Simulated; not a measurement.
## Band-structure calculation, with input and output: AlNi$_{2}$

The run: band-structure calculation of AlNi$_{2}$ (P-3m1, 6 atoms in the cell). Method and program: DFT PBEsol, scalar-relativistic, plane waves, PAW, no spin polarisation.

The structure derives from a Materials Project entry. Figures and captions count atoms from 1; the log counts them from 0 in places.

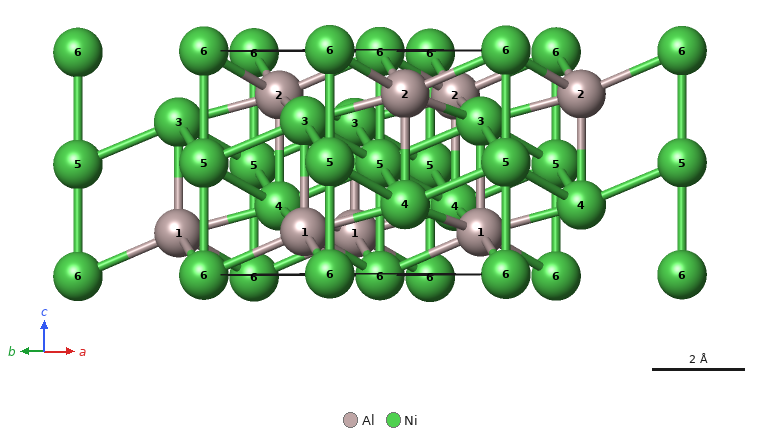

Figure 1. The structure as given in the input (ball-and-stick view of the cell of the calculation, repeated 2 × 2 × 1, seen at an oblique angle; atoms are numbered from 1 in the order of the input). An atom can appear more than once, as a periodic image.

### Key numbers

| quantity | value |
| --- | --- |
| outcome | converged |
| space group (tolerance 0.01 Å) | P-3m1 (164) |
| electrons treated | 78 |
| free energy | −24272.0376 eV |
| Fermi energy | 15.606 eV |
| gap on the k-point mesh | none (metallic) |
| pressure | 0.00 GPa |
| largest force (length of the vector) | under 0.001 eV/Å |
| hardware | 1 thread of Intel Xeon @ 2.50GHz (Skylake/Cascade Lake), 189 GiB of memory available, shared host |
| wall time | 5.4 min |
| peak memory | 0.97 GiB |

### Notes

The run has no spin polarisation, so a magnetic state may lie lower.

### Input file
```yaml
crystal:
  lattice:
    - [3.974898953, 0.0, 0.0]
    - [-1.9874494765, 3.4423634708, 0.0]
    - [0.0, 0.0, 4.906044428]
  atoms:
    - { symbol: Al, position: [0.3333333333, 0.6666666667, 0.1925788634] }
    - { symbol: Al, position: [0.6666666667, 0.3333333333, 0.8074211366] }
    - { symbol: Ni, position: [0.3333333333, 0.6666666667, 0.6875372673] }
    - { symbol: Ni, position: [0.6666666667, 0.3333333333, 0.3124627327] }
    - { symbol: Ni, position: [0.0, 0.0, 0.5] }
    - { symbol: Ni, position: [0.0, 0.0, 0.0] }
basis:
  ecutwfc: 420
kpoints:
  mp_grid: { grid: [12, 12, 8] }
  band_path:
    path:
      - [[0.0, 0.0, 0.0], [0.5, 0.0, 0.0], [0.33333333, 0.33333333, 0.0], [0.0, 0.0, 0.0], [0.0, 0.0, 0.5], [0.5, 0.0, 0.5], [0.33333333, 0.33333333, 0.5], [0.0, 0.0, 0.5]]
      - [[0.5, 0.0, 0.5], [0.5, 0.0, 0.0]]
      - [[0.33333333, 0.33333333, 0.5], [0.33333333, 0.33333333, 0.0]]
    npoints: 14
hamiltonian:
  xc: pbesol
scf:
  occupations: { method: gaussian, width: 0.1 }
  n_extra_bands: 15
output:
  forces: true
  stress: true
  eigenvalues: true
  populations: true
  dos: { projected: true, de: 0.02, nscf_kmesh: { grid: [18, 18, 12] } }
  bader: true
  write_density: true
  write_potential: true
  elf: true
  volumetric_format: npy
```

Command:
```bash
dft run input.yaml --threads 1 --pin off --max-ram 2560MiB --backend cpu --events-out ev --progress --plain --runs-dir out
```

### Log
```
scf.n_extra_bands = 15 over 39 filled bands (N_el = 78.0): the run solves 54 bands
Engine: dft, x86_64-unknown-linux-gnu
Pseudopotentials: kind: paw
Pseudopotential: Al, paw, valence charge 3, recommended cutoff 420 eV (normal), Al.paw
Pseudopotential: Ni, paw, valence charge 18, recommended cutoff 420 eV (normal), Ni.paw
Functional definition: PBEsol
  exchange = pbesol_x
  correlation = pbesol_c
Crystal: 6 atoms, lattice volume = 67.130 Å³
Basis set: ecut = 420 eV, 1337 PW (Γ), exchange–correlation on 54×54×72 points (8 copies of the dense FFT grid, shifted against one another)
Bands: 54, of which v1, the nominal top of the filled ones, is band 39 counted from 1 (38 counted from 0)
Symmetry: 12 space group operations
Space group: P-3m1 (ITA 164), of the structure as read, at distance tolerance 4.1e-5 Å
k-points: 131 of 1152
Non-local potential: Al, projectors of the file, l = 0: 2, l = 1: 2, l = 2: 1
Non-local potential: Ni, projectors of the file, l = 0: 3, l = 1: 2, l = 2: 3, l = 3: 1
PAW form: soft (Blöchl's): semilocal exchange-correlation on the pseudo side does not see the compensation charge
PAW frozen core: Al, regenerated for the run's functional, and the local potential with it (the file was generated under x = pbe(κ = 0.804, μ = 0.2195149727645171), c = pbe(β = 0.06672455060314922))
PAW frozen core: Ni, regenerated for the run's functional, and the local potential with it (the file was generated under x = pbe(κ = 0.804, μ = 0.2195149727645171), c = pbe(β = 0.06672455060314922))
PAW one-centre angular grid: Al, 110 points (default); XC on 64 Gauss nodes
PAW one-centre angular grid: Ni, 590 points (default); XC on 64 Gauss nodes
Initial density: superposition of atomic densities (neutral atoms: chi_scale 0, normalization atom), corrected by the library's trained network
Initial wavefunctions: pseudopotential atomic-orbital guess
Functional: x = pbesol(κ = 0.804, μ = 0.12345679012345678), c = pbesol(β = 0.046)
SCF iter   1: F=—  HF=-24272.072391 eV  |F-HF|=—  |Δ(HF+E_count)|=         —  Δρ=2.43e-2  dr2=2.47e-1  ethr=1.77e-3  ⟨swp⟩=5.2  Hψ=27309  notcnv=0  defer=414
preconditioner: auto → Kerker (q_TF=auto, 2.797 Å⁻¹)  [metal: Δε(μ)=0.011 eV  Ē_g=10.113 eV  σ=0.100 eV  W_gap=0.06  n_scr=22 (ndim 8)  ℏωp=30.7 eV  f_vac=0.000  D(μ)=2.93/eV (n_scr^D=22)]
SCF iter   2: F=—  HF=-24272.041126 eV  |F-HF|=—  |Δ(HF+E_count)|=   3.13e-2  Δρ=7.39e-3  dr2=2.90e-2  ethr=3.16e-4  ⟨swp⟩=2.0  Hψ=9079  notcnv=0  defer=1077
SCF iter   3: F=—  HF=-24272.037958 eV  |F-HF|=—  |Δ(HF+E_count)|=   3.17e-3  Δρ=1.73e-3  dr2=2.22e-3  ethr=3.71e-5  ⟨swp⟩=1.1  Hψ=6000  notcnv=0  defer=1077
SCF iter   4: F=—  HF=-24272.037608 eV  |F-HF|=—  |Δ(HF+E_count)|=   3.50e-4  Δρ=3.12e-4  dr2=5.11e-5  ethr=2.85e-6  ⟨swp⟩=2.2  Hψ=10052  notcnv=0  defer=1077
SCF iter   5: F=—  HF=-24272.037607 eV  |F-HF|=—  |Δ(HF+E_count)|=   9.73e-7  Δρ=1.42e-4  dr2=7.90e-6  ethr=6.55e-8  ⟨swp⟩=2.0  Hψ=9278  notcnv=0  defer=1077
SCF iter   6: F=—  HF=-24272.037605 eV  |F-HF|=—  |Δ(HF+E_count)|=   1.77e-6  Δρ=5.37e-5  dr2=2.12e-6  ethr=1.01e-8  ⟨swp⟩=2.4  Hψ=9152  notcnv=0  defer=1077
SCF iter   7: F=—  HF=-24272.037605 eV  |F-HF|=—  |Δ(HF+E_count)|=   1.61e-7  Δρ=1.52e-5  dr2=1.54e-7  ethr=2.72e-9  ⟨swp⟩=1.0  Hψ=5980  notcnv=0  defer=1077
SCF iter   8: F=-24272.037605 eV  HF=-24272.037605 eV  |F-HF|=1.98e-9  |Δ(HF+E_count)|=   1.96e-8  Δρ=2.15e-6  dr2=2.25e-9  ethr=1.28e-10  ⟨swp⟩=13.3  Hψ=50060  notcnv=0
SCF 1 converged in 8 iterations: F = -24272.037605 eV  dr2 = 2.25e-9
  greatest PAW one-centre occupation: 1.001 electrons in one spin orbital (limit 2), on the Ni atom at site 3 (counted from 0), in its partial waves of l = 1
NSCF: frozen V_eff on 129 k-points
NSCF: frozen V_eff on 394 k-points
SCF converged after 8 iterations
Free energy (F): -24272.037605 eV
Harris-Foulkes:  -24272.037605 eV  (|F-HF|=1.98e-9)
Internal energy: -24272.023846 eV  (E = F + TS)
E sigma→0 (E₀):  -24272.030725 eV
Entropy (-TS):   -0.013759 eV (-2.293 meV/atom)
Fermi energy:    15.606060 eV
--- Per-component energies (eV) ---
  E_band       = -1247.739126
  E_kinetic    = 1193.766858
  E_local      = -16567.101485  (includes V_loc(G=0)·N_el)
  E_nonlocal   = 2573.754454
  E_hartree    = 7086.079107
  E_xc         = -421.722867
  E_vxc        = -502.151407  (∫ρ·V_xc dr)
  E_paw        = -7298.467667  (= ΣΔE_a)
  E_vpaw       = -2118.165905  (= ΣTr[D̂ρ^β])
  E_aug_tail   = 0.002061  (compensation charges beyond the density's cutoff)
  E_ewald      = -10839.161741
  E_core_change = 0.827433  (= ΣΔE_core)
  E_smearing   = -0.013759  (= −TS)
  E_closure    = 0.000000  (closes the sum)
  Σ components = -24272.037605   (vs F -24272.037605, Δ=0.00e0)
--- Forces (eV/Å), atoms counted from 1 ---
  atom   1  Al    -0.00000000     0.00000000     0.00000132
  atom   2  Al    -0.00000000     0.00000000    -0.00000132
  atom   3  Ni    -0.00000000    -0.00000000    -0.00002631
  atom   4  Ni    -0.00000000     0.00000000     0.00002631
  atom   5  Ni     0.00000000     0.00000000     0.00000000
  atom   6  Ni     0.00000000     0.00000000     0.00000000
  max |Σ_I F_I| component: 7.86e-17 eV/Å
--- Stress (GPa, compression-positive) ---
        0.000380      -0.000000       0.000000
        0.000000       0.000380       0.000000
        0.000000       0.000000      -0.000602
  P = ⅓ Tr σ = 0.0001 GPa (0.001 kbar)
--- Band table (eV; the first three rows and the last of 131) ---
  k-point 0: bands = ["-87.2714", "-87.1962", "-87.1941", "-86.9394", "-47.8412", "-47.8412", "-47.8155", "-47.7915", "-47.7803", "-47.7452", "-47.7452", "-47.7439", "-47.7439", "-47.4915", "-47.4731", "-47.4731", "4.9587", "10.2794", "10.4575", "11.7592", "11.7592", "12.2553", "12.2553", "12.4281", "12.6887", "12.6887", "12.8738", "12.8738", "13.9872", "13.9872", "14.1800", "14.2760", "14.2760", "14.2991", "14.9565", "14.9565", "15.0863", "15.0863", "16.3153", "18.7443", "18.7443", "19.4673", "19.4673", "20.4694", "22.2609", "22.3682", "22.3682", "22.4526", "24.7774", "24.7774", "25.4143", "25.4143", "26.4272", "26.4351"]
  k-point 1: bands = ["-87.2714", "-87.1962", "-87.1941", "-86.9394", "-47.8412", "-47.8412", "-47.8138", "-47.7909", "-47.7804", "-47.7456", "-47.7456", "-47.7436", "-47.7436", "-47.4937", "-47.4731", "-47.4731", "5.0574", "9.3983", "11.1270", "11.7682", "11.7682", "12.1981", "12.1981", "12.5095", "12.7333", "12.7333", "12.8790", "12.8790", "13.9807", "13.9807", "14.1164", "14.3127", "14.3127", "14.4120", "14.9502", "14.9502", "15.0646", "15.0646", "16.5470", "18.8313", "18.8313", "19.5048", "19.5048", "20.4682", "21.9934", "22.0883", "22.0883", "22.6542", "23.9581", "23.9581", "25.5665", "26.0537", "26.0537", "27.2133"]
  k-point 2: bands = ["-87.2713", "-87.1963", "-87.1941", "-86.9395", "-47.8410", "-47.8410", "-47.8098", "-47.7892", "-47.7808", "-47.7463", "-47.7463", "-47.7430", "-47.7430", "-47.4992", "-47.4731", "-47.4731", "5.3490", "8.3875", "11.5835", "11.7878", "11.7878", "12.1020", "12.1020", "12.7340", "12.7631", "12.7631", "12.9228", "12.9228", "13.9910", "13.9910", "14.0610", "14.3886", "14.3886", "14.4287", "14.9346", "14.9346", "15.0063", "15.0063", "17.3549", "19.0752", "19.0752", "19.6135", "19.6135", "20.4710", "21.5242", "21.5242", "21.6495", "22.8278", "22.9380", "22.9380", "24.5318", "26.2900", "27.1168", "27.1168"]
  k-point 130: bands = ["-87.2711", "-87.1949", "-87.1949", "-86.9403", "-47.8432", "-47.8432", "-47.8018", "-47.7879", "-47.7879", "-47.7457", "-47.7457", "-47.7419", "-47.7415", "-47.5019", "-47.4735", "-47.4735", "9.4706", "9.4706", "10.2641", "10.2641", "10.4092", "11.0977", "12.7714", "12.7714", "12.8520", "13.0832", "13.0832", "13.2107", "13.3888", "13.3888", "13.8363", "14.0186", "14.0757", "14.0757", "14.7699", "14.7699", "14.8856", "15.0934", "15.0934", "15.3091", "15.6900", "15.6900", "23.7171", "23.8237", "23.8237", "23.9702", "23.9702", "24.5097", "24.6123", "24.6123", "25.4153", "26.2668", "26.3567", "26.3567"]
--- Löwdin populations: 6 sites ---
  site symbol       q [e]
     0     Al      3.5131
     1     Al      3.5131
     2     Ni     17.5847
     3     Ni     17.5847
     4     Ni     17.5684
     5     Ni     17.5347
  spilling = 0.008991 (of n_electrons = 78.000000)
--- Bader charges: 6 sites ---
  site symbol  charge [e]  shift [e]
     0     Al      1.8414     0.0010
     1     Al      1.8414     0.0010
     2     Ni     -1.1903     0.0005
     3     Ni     -1.1903     0.0005
     4     Ni     -0.2778     0.0025
     5     Ni     -1.0245     0.0003
  estimated error of the sums over rays = 6.2e-4 e
```

### File bader_charges.tsv
```
# site	symbol	x_ang	y_ang	z_ang	partial_charge_e	electrons	volume_ang3	relative_density_drop	shared_charge_e	partial_wave_shift_e
# quadrature_error_electrons = 6.2e-4
0	Al	0.0000	2.2949	0.9448	1.84143	11.15857	5.71	-	1.84143	0.00097
1	Al	1.9874	1.1475	3.9612	1.84143	11.15857	5.71	-	1.84143	0.00097
2	Ni	0.0000	2.2949	3.3731	-1.19028	29.19028	14.81	-	-1.19028	0.00045
3	Ni	1.9874	1.1475	1.5330	-1.19029	29.19029	14.81	-	-1.19029	0.00045
4	Ni	0.0000	0.0000	2.4530	-0.27783	28.27783	11.68	-	-0.27783	0.00252
5	Ni	0.0000	0.0000	0.0000	-1.02448	29.02448	14.39	-	-1.02448	0.00033
```

### File populations.tsv
```
# site	symbol	l	j	q
# orbitals = lowdin
# n_electrons = 78.000000
# spilling = 0.008991
0	Al	0_3S	-	1.045919
0	Al	1_3P	-	2.467223
1	Al	0_3S	-	1.045919
1	Al	1_3P	-	2.467223
2	Ni	0_3S	-	1.981600
2	Ni	0_4S	-	0.610389
2	Ni	1_3P	-	5.991451
2	Ni	2_3D	-	9.001218
3	Ni	0_3S	-	1.981600
3	Ni	0_4S	-	0.610389
3	Ni	1_3P	-	5.991451
3	Ni	2_3D	-	9.001218
4	Ni	0_3S	-	1.990751
4	Ni	0_4S	-	0.668965
4	Ni	1_3P	-	5.996498
4	Ni	2_3D	-	8.912186
5	Ni	0_3S	-	1.983650
5	Ni	0_4S	-	0.579503
5	Ni	1_3P	-	5.993203
5	Ni	2_3D	-	8.978377
```

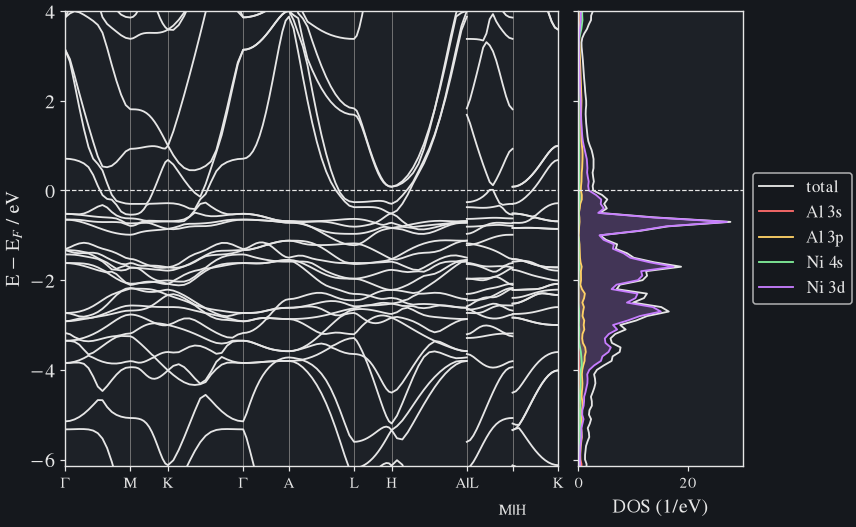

Figure 2. Band structure along Γ–M–K–Γ–A–L–H–A|L–M|H–K and density of states (projected on Löwdin-orthogonalised atomic shells), with energies from the Fermi level. Bands cross the Fermi level: a metal at this level of theory.

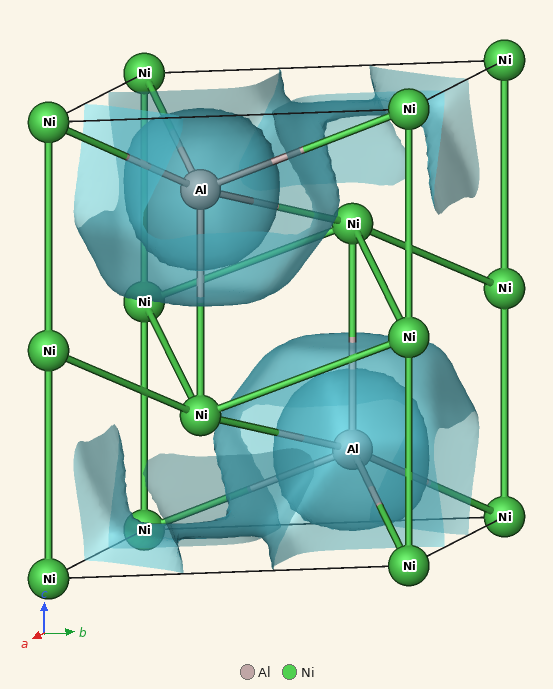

Figure 3. Isosurface of the electron localisation function at 0.4 (cyan), seen slightly off an axis. Only the valence region is drawn (cores and ρ < 0.01 e/Å³ removed). Sticks mark near contacts. The outline is the cell set on symmetry axes. Along the contacts the grid gives the following. Al–Ni (2.37 Å): the ELF is about 0.40 at the midpoint; no shared electron pair. Ni–Ni (2.45 Å): the ELF is about 0.25 at the midpoint (no shared electron pair). The plotted fields are those of the smooth pseudo-waves, so they aren't physical inside the PAW spheres.

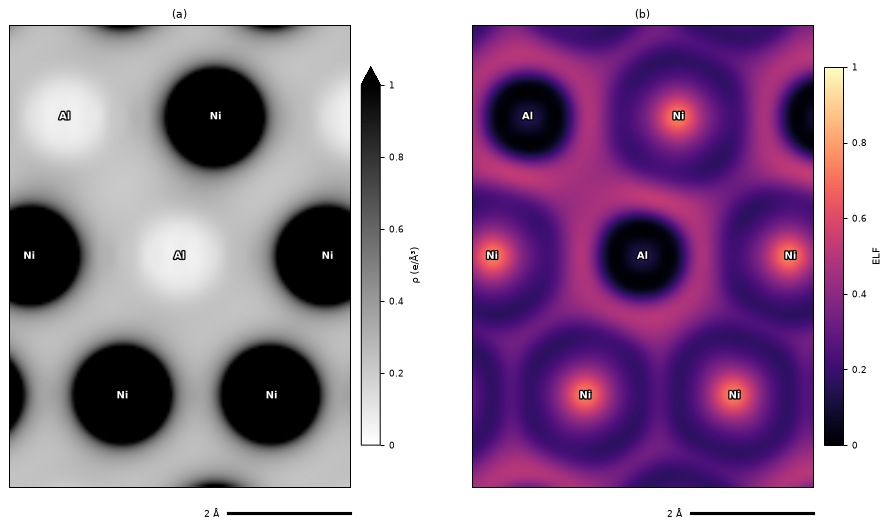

Figure 4. (a) valence pseudo-density; (b) ELF on the (110) plane of the conventional cell. Atoms in the plane: Al and Ni. Al–Ni (2.37 Å): ρ at the midpoint is about 0.36 e/Å³; the ELF is about 0.40 at the midpoint (no shared electron pair). Ni–Ni (2.45 Å): ρ at the midpoint is about 0.36 e/Å³; the ELF is about 0.25 at the midpoint; no localised pair between them. Al–Ni (2.43 Å): ρ is about 0.32 e/Å³ halfway; the ELF is about 0.35 at the midpoint; no localised pair between them. Al–Ni (2.48 Å): the density is about 0.3 e/Å³ at the midpoint; the ELF is about 0.40 at the midpoint; no shared electron pair. Away from the nuclei the density in this plane falls to 0.21 e/Å³ at its lowest. The strong features right at Ni lie inside the PAW spheres (semicore, d or f shells) and say nothing about bonding.
